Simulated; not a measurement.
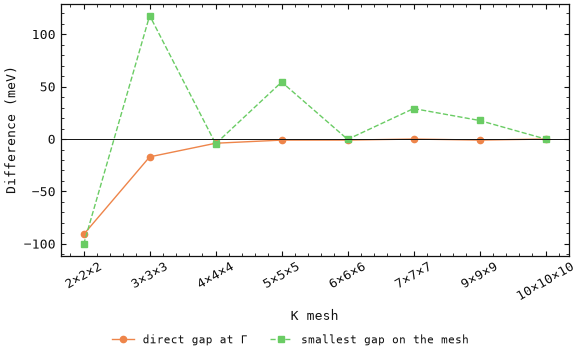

Gaps of KI, space group P1 (No. 1), 2 atoms in the cell, atoms moved at random, drawn with an rms of 0.05 Å (a = 4.29 Å, b = 4.29 Å, c = 4.29 Å, α = 90.00°, β = 90.00°, γ = 90.00°) as the k mesh is raised, all else fixed. The plot shows differences from the last run, and for the smallest gap from the finest mesh that holds both band edges. Method: PBE, NC, no spin polarisation, no spin-orbit coupling, 952 eV cutoff, Gaussian smearing of 0.1 eV.

Which k mesh is enough for 10 meV?

The direct gap at Γ starts −91 meV from the last run and stays within 10 meV of it from 4×4×4 on. The smallest gap needs the band edges (M and Γ) on the mesh. The meshes that have them give 3.235 eV (2×2×2), 3.331 eV (4×4×4), 3.335 eV (6×6×6) and 3.335 eV (10×10×10), the last being the best value; the others give 3.453 eV (3×3×3), 3.390 eV (5×5×5), 3.365 eV (7×7×7) and 3.353 eV (9×9×9).

```csv
k mesh,direct gap at Γ (eV),smallest gap on the mesh (eV)
2×2×2,3.603,3.235
3×3×3,3.677,3.453
4×4×4,3.690,3.331
5×5×5,3.693,3.390
6×6×6,3.693,3.335
7×7×7,3.694,3.365
9×9×9,3.693,3.353
10×10×10,3.694,3.335
```

Spin-orbit coupling is left out, which matters for I. LDA, GGA and most meta-GGA functionals understate gaps. The cell comes from a database of computed structures, and whether it is the stable form of this composition wasn't checked.

Run times: 8 timed runs behind this took 2.2 s to 2.3 min of wall time each (median 25 s), on 2 threads of Intel Xeon at 2.5 GHz (Skylake/Cascade Lake). Launch command: `dft run input.yaml --threads 2 --pin off --max-ram 5632MiB --backend cpu --events-out ev --progress --plain --runs-dir out`. The hosts were shared, and the program was a development build.
